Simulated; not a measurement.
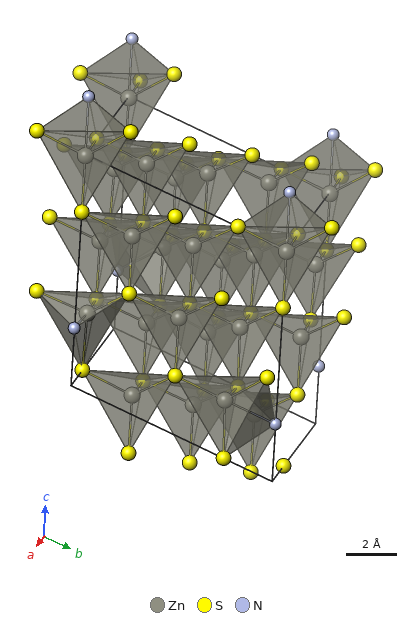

The starting structure (polyhedral view of the cell of the calculation, seen slightly off an axis; polyhedra are completed across the faces of the cell). An atom can appear more than once, as a periodic image.

Geometry relaxation of Zn16S16N (part 1 of 3)

The run: geometry relaxation of Zn16S16N (defect cell, 33 atoms in the cell). Method and program: DFT PBE, scalar-relativistic, plane waves, PAW, spin-polarised.

The structure derives from a Materials Project entry. It belongs to a series of runs on one base structure; here: N interstitial, charge +0, atoms relaxed at the host's cell. Figures and captions count atoms from 1; the log counts them from 0 in places.

Input
```yaml
crystal:
  lattice:
    - [5.4423087484, -5.4423087484, 5.4423087484]
    - [-5.4423087484, 5.4423087484, 5.4423087484]
    - [-5.4423087484, -5.4423087484, -5.4423087484]
  atoms:
    - { symbol: Zn, position: [0.2556981976, 0.259690839, 0.5171454776], spin: 0.091 }
    - { symbol: Zn, position: [0.5, 0.25, 0.25] }
    - { symbol: Zn, position: [0.75, 0.25, 0.0] }
    - { symbol: Zn, position: [0.0, 0.5, 0.5] }
    - { symbol: Zn, position: [0.25, 0.5, 0.25] }
    - { symbol: Zn, position: [1.0, 0.25, 0.75] }
    - { symbol: Zn, position: [0.75, 0.75, 0.5] }
    - { symbol: Zn, position: [0.5, 0.5, 0.0] }
    - { symbol: Zn, position: [0.75, 0.5, 0.75] }
    - { symbol: Zn, position: [-0.008369373, 0.7452705554, 0.2440867929], spin: 0.091 }
    - { symbol: Zn, position: [0.5, 0.0, 0.5] }
    - { symbol: Zn, position: [0.25, 0.75, 0.0] }
    - { symbol: Zn, position: [0.7491458594, 0.0083123207, 0.2537110094], spin: 0.091 }
    - { symbol: Zn, position: [0.5, 0.75, 0.75] }
    - { symbol: Zn, position: [0.0005919498, -3.65125e-05, -0.0063158656], spin: 0.091 }
    - { symbol: Zn, position: [0.25, 0.0, 0.75] }
    - { symbol: S, position: [0.2500675483, -0.0068287549, 0.5086047658], spin: 0.091 }
    - { symbol: S, position: [0.5, 0.0, 0.25] }
    - { symbol: S, position: [0.7488691737, 0.0019304424, 0.0058044395], spin: 0.091 }
    - { symbol: S, position: [0.004247995, 0.2540506466, 0.5035343216], spin: 0.091 }
    - { symbol: S, position: [0.2603253893, 0.261864337, 0.2689763697], spin: 0.091 }
    - { symbol: S, position: [0.0, 0.0, 0.75] }
    - { symbol: S, position: [0.75, 0.5, 0.5] }
    - { symbol: S, position: [0.5, 0.25, 0.0] }
    - { symbol: S, position: [0.75, 0.25, 0.75] }
    - { symbol: S, position: [0.0, 0.5, 0.25] }
    - { symbol: S, position: [0.5, 0.75, 0.5] }
    - { symbol: S, position: [0.25, 0.5, 0.0] }
    - { symbol: S, position: [0.7617178805, 0.7599758098, 0.2505190721], spin: 0.091 }
    - { symbol: S, position: [0.5, 0.5, 0.75] }
    - { symbol: S, position: [5.89647e-05, 0.7584745245, 0.0011788343], spin: 0.091 }
    - { symbol: S, position: [0.25, 0.75, 0.75] }
    - { symbol: "N", position: [0.0016986967, -0.0018426017, 0.2480885953], spin: 0.091 }
  host:
    lattice:
      - [0.0, 2.7211543742, 2.7211543742]
      - [2.7211543742, 0.0, 2.7211543742]
      - [2.7211543742, 2.7211543742, 0.0]
    atoms:
      - { symbol: Zn, position: [0.0, 0.0, 0.0] }
      - { symbol: S, position: [0.25, 0.25, 0.25] }
basis:
  ecutwfc: 420
  xc_grid: 2
kpoints:
  mp_grid: { grid: [2, 2, 2], shift: [0.5, 0.5, 0.5] }
hamiltonian:
  xc: pbe
scf:
  occupations: { method: gaussian, width: 0.01 }
output:
  forces: true
  stress: false
  eigenvalues: true
  populations: true
  charged_corrections:
    defect_position: [0.0, 0.0, 0.25]
    epsilon: [[9.3732, 0.0, 0.0], [0.0, 9.3732, 0.0], [0.0, 0.0, 9.3732]]
  write_density: true
  write_potential: true
  elf: true
  volumetric_format: npy
magnetization:
  spin_polarized: true
relax:
  adjacent_minimum: "off"
  f_tol: 0.025
  max_steps: 45
```

Run on 4 threads of Oxide Virtual Turin-like (Zen 5), 32 GiB of memory available, shared host.

Launch command:
```bash
dft run input.yaml --threads 4 --pin off --max-ram 10240MiB --backend cpu --events-out ev --progress --plain --runs-dir out
```

What the program printed
```
Engine: dft, x86_64-unknown-linux-gnu
Pseudopotentials: kind: paw
Pseudopotential: Zn, paw, valence charge 12, recommended cutoff 420 eV (normal), Zn.paw
Pseudopotential: S, paw, valence charge 6, recommended cutoff 420 eV (normal), S.paw
Pseudopotential: N, paw, valence charge 5, recommended cutoff 420 eV (normal), N.paw
Functional definition: PBE
  parameter kappa = 0.804
  parameter beta = 0.06672455060314922
  exchange = pbe_x(kappa = kappa, mu = beta*pi^2/3)
  correlation = pbe_c(beta = beta)
Crystal: 33 atoms, lattice volume = 644.777 Å³
Basis set: ecut = 420 eV, 12623 PW (Γ), exchange–correlation on 128×128×128 points (8 copies of the dense FFT grid, shifted against one another)
Bands: 181, of which v1, the nominal top of the filled ones, is band 147 counted from 1 (146 counted from 0)
Symmetry: 1 space group operations
Space group: P1 (ITA 1), of the structure as read, at distance tolerance 8.6e-5 Å
Magnetic group: BNS 1.1 (UNI 1), of the structure as read, at distance tolerance 8.6e-5 Å
k-points: 4 of 8 (time reversal used)
Non-local potential: Zn, projectors of the file, l = 0: 2, l = 1: 2, l = 2: 3, l = 3: 1
Non-local potential: S, projectors of the file, l = 0: 2, l = 1: 2, l = 2: 2
Non-local potential: N, projectors of the file, l = 0: 2, l = 1: 2, l = 2: 1
PAW form: soft (Blöchl's): semilocal exchange-correlation on the pseudo side does not see the compensation charge
PAW one-centre angular grid: Zn, 590 points (default); XC on 64 Gauss nodes
PAW one-centre angular grid: S, 110 points (default); XC on 64 Gauss nodes
PAW one-centre angular grid: N, 110 points (default); XC on 64 Gauss nodes
Initial density: superposition of atomic densities (chi_scale 0.1, normalization cell, long waves kept (reshape's long-wave potential 0.23 eV rms))
Starting moments: Σ|m| = 1.001 μB on 11 of 33 sites
Initial wavefunctions: pseudopotential atomic-orbital guess
Functional: x = pbe(κ = 0.804, μ = 0.2195149727645171), c = pbe(β = 0.06672455060314922)
SCF iter   1: F=—  HF=-67943.015076 eV  |F-HF|=—  |Δ(HF+E_count)|=         —  Δρ=2.76e-2 (↑2.11e-2 ↓2.76e-2)  dr2=1.43e1  dr2_m=4.29e-1  M=1.454 μB ∫|m|=1.462 μB  β_m=0.30  ethr=3.10e-3  ⟨swp⟩=5.2  Hψ=5641  notcnv=0  defer=101
preconditioner: auto → Kerker (q_TF=auto, 2.392 Å⁻¹)  [metal: Δε(μ)=0.011 eV  Ē_g=10.899 eV  σ=0.010 eV  W_gap=0.46  n_scr=140 (ndim 8)  ℏωp=25.0 eV  f_vac=0.000  D(μ)=45.72/eV (n_scr^D=530)]
spin=Collinear: Kerker preconditioning applied to the charge; magnetization (m = ρ↑ − ρ↓) channel mixes plain (no charge-response kernel on spin).
SCF iter   2: F=—  HF=-67941.510624 eV  |F-HF|=—  |Δ(HF+E_count)|=    1.50e0  Δρ=2.25e-2 (↑1.90e-2 ↓2.25e-2)  dr2=4.94e0  dr2_m=1.54e0  M=3.000 μB ∫|m|=3.005 μB  β_m=0.30  ethr=3.10e-3  ⟨swp⟩=2.4  Hψ=2117  notcnv=0  defer=199
preconditioner: auto → Resta (q_TF=auto, 2.392 Å⁻¹)  ε∞=6.5  [insulator: Δε(μ)=0.106 eV  Ē_g=10.692 eV  σ=0.010 eV  W_gap=1.00  n_scr=140 (ndim 8)  ℏωp=25.0 eV  f_vac=0.000  D(μ)=0.00/eV (n_scr^D=0)  ε∞_Penn≈6.5]
spin=Collinear: Resta preconditioning applied to the charge; magnetization (m = ρ↑ − ρ↓) channel mixes plain (no charge-response kernel on spin).
SCF iter   3: F=—  HF=-67941.148463 eV  |F-HF|=—  |Δ(HF+E_count)|=   3.62e-1  Δρ=1.47e-2 (↑1.47e-2 ↓1.31e-2)  dr2=1.30e0  dr2_m=9.06e-1  M=3.000 μB ∫|m|=3.020 μB  β_m=0.30  ethr=1.69e-3  ⟨swp⟩=2.0  Hψ=1540  notcnv=0  defer=224
SCF iter   4: F=—  HF=-67941.183256 eV  |F-HF|=—  |Δ(HF+E_count)|=   3.48e-2  Δρ=1.03e-2 (↑1.03e-2 ↓8.72e-3)  dr2=1.60e-1  dr2_m=5.05e-1  M=3.000 μB ∫|m|=3.036 μB  β_m=0.30  ethr=4.43e-4  ⟨swp⟩=2.9  Hψ=2775  notcnv=0  defer=229
SCF iter   5: F=—  HF=-67941.340393 eV  |F-HF|=—  |Δ(HF+E_count)|=   1.57e-1  Δρ=7.32e-3 (↑7.17e-3 ↓7.32e-3)  dr2=5.59e-2  dr2_m=2.95e-1  M=3.000 μB ∫|m|=3.052 μB  β_m=0.30  ethr=5.46e-5  ⟨swp⟩=3.2  Hψ=2330  notcnv=0  defer=229
SCF iter   6: F=—  HF=-67941.437521 eV  |F-HF|=—  |Δ(HF+E_count)|=   9.71e-2  Δρ=5.44e-3 (↑5.44e-3 ↓5.40e-3)  dr2=5.95e-3  dr2_m=1.72e-1  M=3.000 μB ∫|m|=3.067 μB  β_m=0.30  ethr=1.91e-5  ⟨swp⟩=3.0  Hψ=2485  notcnv=0  defer=229
SCF iter   7: F=—  HF=-67941.487917 eV  |F-HF|=—  |Δ(HF+E_count)|=   5.04e-2  Δρ=4.25e-3 (↑4.17e-3 ↓4.25e-3)  dr2=3.62e-3  dr2_m=1.04e-1  M=3.000 μB ∫|m|=3.079 μB  β_m=0.30  ethr=2.03e-6  ⟨swp⟩=2.5  Hψ=2819  notcnv=0  defer=229
Mixer restart at iter 7: flushing history
spin-set hold released at iteration 7 (site moments contracting): the magnetisation degrees of freedom join the quasi-Newton model from the next iteration; the mixer history was flushed
SCF iter   8: F=—  HF=-67941.518047 eV  |F-HF|=—  |Δ(HF+E_count)|=   3.01e-2  Δρ=3.30e-3 (↑3.22e-3 ↓3.30e-3)  dr2=3.42e-3  dr2_m=6.22e-2  M=3.000 μB ∫|m|=3.088 μB  β_m=0.64  ethr=1.24e-6  ⟨swp⟩=3.0  Hψ=2445  notcnv=0  defer=229
SCF iter   9: F=—  HF=-67941.561644 eV  |F-HF|=—  |Δ(HF+E_count)|=   4.36e-2  Δρ=2.87e-4 (↑2.87e-4 ↓1.39e-4)  dr2=8.65e-4  dr2_m=6.50e-5  M=3.000 μB ∫|m|=3.121 μB  β_m=0.77  ethr=1.17e-6  ⟨swp⟩=3.6  Hψ=3595  notcnv=0  defer=229
SCF iter  10: F=—  HF=-67941.561604 eV  |F-HF|=—  |Δ(HF+E_count)|=   4.02e-5  Δρ=8.20e-5 (↑8.20e-5 ↓8.01e-5)  dr2=3.11e-4  dr2_m=2.40e-6  M=3.000 μB ∫|m|=3.120 μB  β_m=0.75  ethr=2.95e-7  ⟨swp⟩=2.0  Hψ=2748  notcnv=0  defer=229
SCF iter  11: F=—  HF=-67941.561584 eV  |F-HF|=—  |Δ(HF+E_count)|=   1.95e-5  Δρ=3.30e-5 (↑3.30e-5 ↓2.74e-5)  dr2=2.22e-5  dr2_m=3.28e-7  M=3.000 μB ∫|m|=3.120 μB  β_m=0.73  ethr=1.06e-7  ⟨swp⟩=2.0  Hψ=2326  notcnv=0  defer=229
SCF iter  12: F=-67941.561584 eV  HF=-67941.561591 eV  |F-HF|=7.16e-6  |Δ(HF+E_count)|=   6.41e-6  Δρ=2.44e-5 (↑2.35e-5 ↓2.44e-5)  dr2=9.86e-6  dr2_m=6.99e-8  M=3.000 μB ∫|m|=3.121 μB  ethr=5.33e-9  ⟨swp⟩=21.1  Hψ=15840  notcnv=0
SCF 1 converged in 12 iterations: F = -67941.561584 eV  dr2 = 9.86e-6
  greatest PAW one-centre occupation: 0.988 electrons in one spin orbital (limit 2), on the Zn atom at site 9 (counted from 0), in its partial waves of l = 2
relax step   1: F+E_penalty+E_count = -67941.56158357 eV  Δ(F+E_penalty+E_count) = +0.000e0 eV  max|allowed force component| = 1.828e0 eV/Å  Δτ_max = 0.0000 Å  (12 SCF iters, dr2 threshold 1.56e-5 eV, accepted)
Initial density: handed on by an earlier stage of this run
Starting moments: Σ|m| = 1.001 μB on 11 of 33 sites; this step starts from the density that it was given
Initial wavefunctions: those handed on with the density
iter 1 solved again at ethr=2.20e-5 eV; its pass at ethr=3.10e-3 eV (dr2=6.45e-2 eV) is discarded
SCF iter   1: F=—  HF=-67942.032704 eV  |F-HF|=—  |Δ(HF+E_count)|=         —  Δρ=2.68e-3 (↑2.30e-3 ↓2.68e-3)  dr2=6.55e-2  dr2_m=6.98e-3  M=3.000 μB ∫|m|=3.132 μB  β_m=0.30  ethr=2.20e-5  ⟨swp⟩=2.0  Hψ=5697  notcnv=0  defer=229
preconditioner: auto → Resta (q_TF=auto, 2.392 Å⁻¹)  ε∞=6.6  [insulator: Δε(μ)=1.472 eV  Ē_g=10.547 eV  σ=0.010 eV  W_gap=1.00  n_scr=140 (ndim 8)  ℏωp=25.0 eV  f_vac=0.030  D(μ)=0.00/eV (n_scr^D=0)  ε∞_Penn≈6.6]
spin=Collinear: Resta preconditioning applied to the charge; magnetization (m = ρ↑ − ρ↓) channel mixes plain (no charge-response kernel on spin).
SCF iter   2: F=—  HF=-67942.028847 eV  |F-HF|=—  |Δ(HF+E_count)|=   3.86e-3  Δρ=1.90e-3 (↑1.65e-3 ↓1.90e-3)  dr2=3.08e-2  dr2_m=3.93e-3  M=3.000 μB ∫|m|=3.133 μB  β_m=0.63  ethr=2.20e-5  ⟨swp⟩=2.0  Hψ=1274  notcnv=0  defer=229
SCF iter   3: F=—  HF=-67942.029994 eV  |F-HF|=—  |Δ(HF+E_count)|=   1.15e-3  Δρ=4.90e-4 (↑4.81e-4 ↓4.90e-4)  dr2=3.97e-3  dr2_m=1.41e-4  M=3.000 μB ∫|m|=3.136 μB  β_m=0.55  ethr=1.05e-5  ⟨swp⟩=2.5  Hψ=2446  notcnv=0  defer=229
SCF iter   4: F=—  HF=-67942.028764 eV  |F-HF|=—  |Δ(HF+E_count)|=   1.23e-3  Δρ=1.63e-4 (↑1.13e-4 ↓1.63e-4)  dr2=4.84e-4  dr2_m=2.72e-5  M=3.000 μB ∫|m|=3.137 μB  β_m=0.67  ethr=1.36e-6  ⟨swp⟩=2.0  Hψ=2373  notcnv=0  defer=229
SCF iter   5: F=-67942.028756 eV  HF=-67942.028790 eV  |F-HF|=3.44e-5  |Δ(HF+E_count)|=   2.61e-5  Δρ=5.92e-5 (↑5.51e-5 ↓5.92e-5)  dr2=9.50e-5  dr2_m=1.57e-6  M=3.000 μB ∫|m|=3.138 μB  ethr=3.41e-8  ⟨swp⟩=14.4  Hψ=12883  notcnv=0
SCF 2 converged in 5 iterations: F = -67942.028756 eV  dr2 = 9.50e-5
  greatest PAW one-centre occupation: 0.989 electrons in one spin orbital (limit 2), on the Zn atom at site 9 (counted from 0), in its partial waves of l = 2
relax step   2: F+E_penalty+E_count = -67942.02875560 eV  Δ(F+E_penalty+E_count) = -4.672e-1 eV  max|allowed force component| = 6.348e-1 eV/Å  Δτ_max = 0.1463 Å  (5 SCF iters, dr2 threshold 1.00e-4 eV, accepted)
SCF iter   1: F=—  HF=-67942.223125 eV  |F-HF|=—  |Δ(HF+E_count)|=         —  Δρ=3.62e-3 (↑2.49e-3 ↓3.62e-3)  dr2=1.26e-1  dr2_m=1.76e-2  M=3.000 μB ∫|m|=3.146 μB  β_m=0.30  ethr=1.67e-4  ⟨swp⟩=5.0  Hψ=3865  notcnv=0  defer=229
preconditioner: auto → Resta (q_TF=auto, 2.392 Å⁻¹)  ε∞=6.6  [insulator: Δε(μ)=1.298 eV  Ē_g=10.557 eV  σ=0.010 eV  W_gap=1.00  n_scr=140 (ndim 8)  ℏωp=25.0 eV  f_vac=0.031  D(μ)=0.00/eV (n_scr^D=0)  ε∞_Penn≈6.6]
spin=Collinear: Resta preconditioning applied to the charge; magnetization (m = ρ↑ − ρ↓) channel mixes plain (no charge-response kernel on spin).
SCF iter   2: F=—  HF=-67942.206666 eV  |F-HF|=—  |Δ(HF+E_count)|=   1.65e-2  Δρ=2.42e-3 (↑1.78e-3 ↓2.42e-3)  dr2=4.65e-2  dr2_m=9.61e-3  M=3.000 μB ∫|m|=3.146 μB  β_m=0.55  ethr=4.31e-5  ⟨swp⟩=2.0  Hψ=1728  notcnv=0  defer=229
SCF iter   3: F=—  HF=-67942.202958 eV  |F-HF|=—  |Δ(HF+E_count)|=   3.71e-3  Δρ=5.74e-4 (↑4.81e-4 ↓5.74e-4)  dr2=2.78e-3  dr2_m=7.07e-4  M=3.000 μB ∫|m|=3.149 μB  β_m=0.55  ethr=1.59e-5  ⟨swp⟩=3.0  Hψ=2466  notcnv=0  defer=229
SCF iter   4: F=—  HF=-67942.203570 eV  |F-HF|=—  |Δ(HF+E_count)|=   6.12e-4  Δρ=2.45e-4 (↑1.88e-4 ↓2.45e-4)  dr2=6.13e-4  dr2_m=1.29e-4  M=3.000 μB ∫|m|=3.150 μB  β_m=0.61  ethr=9.48e-7  ⟨swp⟩=2.0  Hψ=2436  notcnv=0  defer=229
SCF iter   5: F=—  HF=-67942.203697 eV  |F-HF|=—  |Δ(HF+E_count)|=   1.27e-4  Δρ=9.87e-5 (↑9.87e-5 ↓7.89e-5)  dr2=1.47e-4  dr2_m=1.49e-5  M=3.000 μB ∫|m|=3.150 μB  β_m=0.65  ethr=2.09e-7  ⟨swp⟩=2.0  Hψ=2396  notcnv=0  defer=229
SCF iter   6: F=-67942.203700 eV  HF=-67942.203700 eV  |F-HF|=8.81e-7  |Δ(HF+E_count)|=   2.46e-6  Δρ=1.99e-5 (↑1.75e-5 ↓1.99e-5)  dr2=1.70e-5  dr2_m=2.67e-7  M=3.000 μB ∫|m|=3.151 μB  ethr=8.60e-9  ⟨swp⟩=13.9  Hψ=12763  notcnv=0
SCF 3 converged in 6 iterations: F = -67942.203700 eV  dr2 = 1.70e-5
relax step   3: F+E_penalty+E_count = -67942.20370049 eV  Δ(F+E_penalty+E_count) = -1.749e-1 eV  max|allowed force component| = 5.559e-2 eV/Å  Δτ_max = 0.1232 Å  (6 SCF iters, dr2 threshold 2.52e-5 eV, accepted)
SCF iter   1: F=—  HF=-67942.209125 eV  |F-HF|=—  |Δ(HF+E_count)|=         —  Δρ=1.07e-3 (↑6.73e-4 ↓1.07e-3)  dr2=1.08e-2  dr2_m=2.08e-3  M=3.000 μB ∫|m|=3.153 μB  β_m=0.30  ethr=2.80e-5  ⟨swp⟩=3.4  Hψ=3023  notcnv=0  defer=229
preconditioner: auto → Resta (q_TF=auto, 2.392 Å⁻¹)  ε∞=6.6  [insulator: Δε(μ)=1.233 eV  Ē_g=10.552 eV  σ=0.010 eV  W_gap=1.00  n_scr=140 (ndim 8)  ℏωp=25.0 eV  f_vac=0.031  D(μ)=0.00/eV (n_scr^D=0)  ε∞_Penn≈6.6]
spin=Collinear: Resta preconditioning applied to the charge; magnetization (m = ρ↑ − ρ↓) channel mixes plain (no charge-response kernel on spin).
SCF iter   2: F=—  HF=-67942.208368 eV  |F-HF|=—  |Δ(HF+E_count)|=   7.57e-4  Δρ=6.83e-4 (↑5.20e-4 ↓6.83e-4)  dr2=3.15e-3  dr2_m=1.08e-3  M=3.000 μB ∫|m|=3.153 μB  β_m=0.52  ethr=3.69e-6  ⟨swp⟩=2.0  Hψ=2294  notcnv=0  defer=229
SCF iter   3: F=—  HF=-67942.208551 eV  |F-HF|=—  |Δ(HF+E_count)|=   1.83e-4  Δρ=2.23e-4 (↑1.50e-4 ↓2.23e-4)  dr2=2.83e-4  dr2_m=1.39e-4  M=3.000 μB ∫|m|=3.153 μB  β_m=0.59  ethr=1.08e-6  ⟨swp⟩=2.0  Hψ=2413  notcnv=0  defer=229
SCF iter   4: F=—  HF=-67942.208679 eV  |F-HF|=—  |Δ(HF+E_count)|=   1.28e-4  Δρ=5.35e-5 (↑4.73e-5 ↓5.35e-5)  dr2=3.06e-5  dr2_m=7.82e-6  M=3.000 μB ∫|m|=3.153 μB  β_m=0.76  ethr=9.67e-8  ⟨swp⟩=2.0  Hψ=2388  notcnv=0  defer=229
SCF iter   5: F=—  HF=-67942.208983 eV  |F-HF|=—  |Δ(HF+E_count)|=   3.05e-4  Δρ=3.27e-5 (↑3.13e-5 ↓3.27e-5)  dr2=1.51e-5  dr2_m=2.66e-7  M=3.000 μB ∫|m|=3.153 μB  β_m=0.60  ethr=1.04e-8  ⟨swp⟩=2.0  Hψ=2391  notcnv=0  defer=229
SCF iter   6: F=—  HF=-67942.208974 eV  |F-HF|=—  |Δ(HF+E_count)|=   9.21e-6  Δρ=5.25e-6 (↑5.25e-6 ↓4.98e-6)  dr2=9.87e-7  dr2_m=1.75e-8  M=3.000 μB ∫|m|=3.154 μB  β_m=0.80  ethr=5.16e-9  ⟨swp⟩=2.0  Hψ=2327  notcnv=0  defer=229
SCF iter   7: F=-67942.208975 eV  HF=-67942.208975 eV  |F-HF|=1.20e-8  |Δ(HF+E_count)|=   6.03e-7  Δρ=2.01e-6 (↑1.43e-6 ↓2.01e-6)  dr2=9.35e-8  dr2_m=3.95e-9  M=3.000 μB ∫|m|=3.154 μB  ethr=3.41e-11  ⟨swp⟩=12.1  Hψ=10506  notcnv=0
SCF 4 converged in 7 iterations: F = -67942.208975 eV  dr2 = 9.35e-8
  greatest PAW one-centre occupation: 0.990 electrons in one spin orbital (limit 2), on the Zn atom at site 0 (counted from 0), in its partial waves of l = 2
relax step   4: F+E_penalty+E_count = -67942.20897485 eV  Δ(F+E_penalty+E_count) = -5.274e-3 eV  max|allowed force component| = 4.539e-3 eV/Å  Δτ_max = 0.0259 Å  (7 SCF iters, accepted)
```

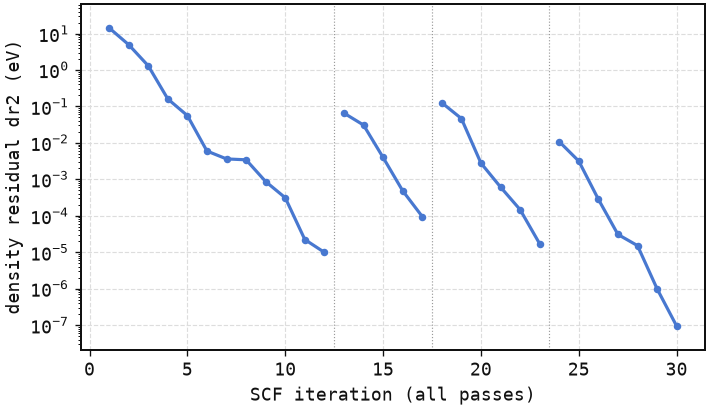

Convergence of the self-consistent field: density residual dr2 against the SCF iteration. The dotted lines part the SCF passes of the relaxation: geometry steps, rejected trials and re-solves on a re-selected basis. The passes take 12, 5, 6 and 7 iterations.

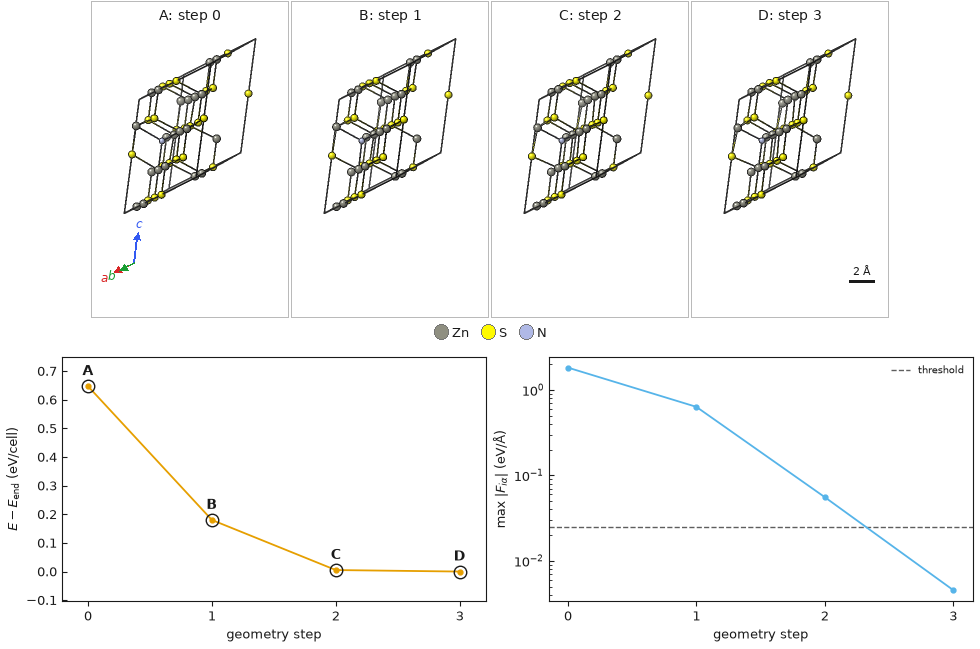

Frames of the relaxation (ball-and-stick view of the cell of the calculation (origin shifted), seen at an oblique angle) above the curves, on which the letters mark them (the first geometry is step 0 here and step 1 in the log).

Timing: the PBE relaxation behind this (33 atoms in its input) took 2.2 min on 4 threads of virtual AMD Turin (Zen 5). The machine was shared, and the program was a development build.
